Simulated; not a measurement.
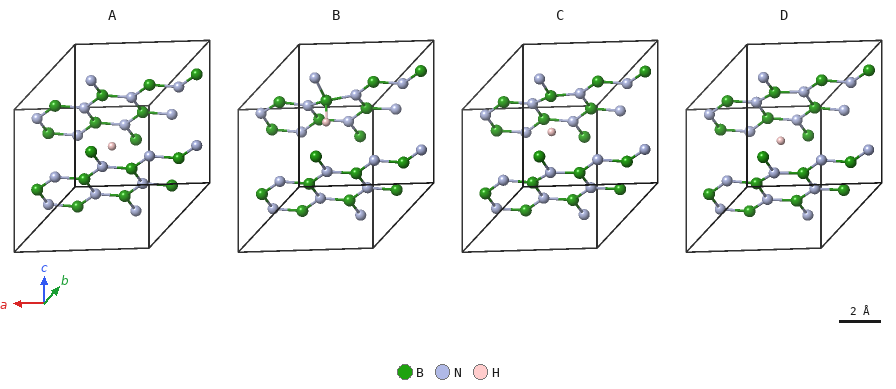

4 geometries from one relaxation of a defect cell of composition B$_{14}$HN$_{14}$ (cell charge −1), in shuffled order. A ball-and-stick model of the cell of the calculation (origin shifted), seen from a free direction.

Case: H interstitial, charge -1, atoms relaxed.

Method: DFT PBE, scalar-relativistic, plane waves, PAW. (plane-wave cutoff 420 eV; k-point mesh 2 × 2 × 2; occupations gaussian; smearing width 0.02 eV; no spin polarisation; atoms relaxed in a fixed cell; force threshold 0.02 eV/Å; at most 60 steps)

Order the frames from highest to lowest energy.

A, D, C, B. They are steps 0, 4, 7, 16, at +1.949 eV per cell of the calculation, +1.408 eV per cell of the calculation, +1.020 eV per cell of the calculation relative to the last. After 16 geometry steps the energy has fallen by 1.949 eV per cell of the calculation. The largest force component goes from 1.2 to 0.01 eV/Å. The H atom moves most: 1.41 Å roughly along [2 3 1]. By element the largest moves are H 1.41 Å, N 0.34 Å, B 0.28 Å. The cell stays as it was. Near-neighbour distances that change, for instance: B–H 2.561 → 1.264 Å, B–N 1.450 → 1.540 Å, B–N 1.450 → 1.428 Å, B–N 1.450 → 1.457 Å. New near contacts form, among them: B–H (2.56 → 1.26 Å). Bond angles that change, for instance: N–B–N 120.0° → 111.5°. Cost: 62 s on 4 threads of Arm Neoverse V2, on a shared host, peak memory 0.97 GiB.

Limits of the set-up: the periodic images lie only 6.6 Å apart, so the values are limited by the cell's size; the cell is charged, on a uniform background, and energies carry no finite-size correction.
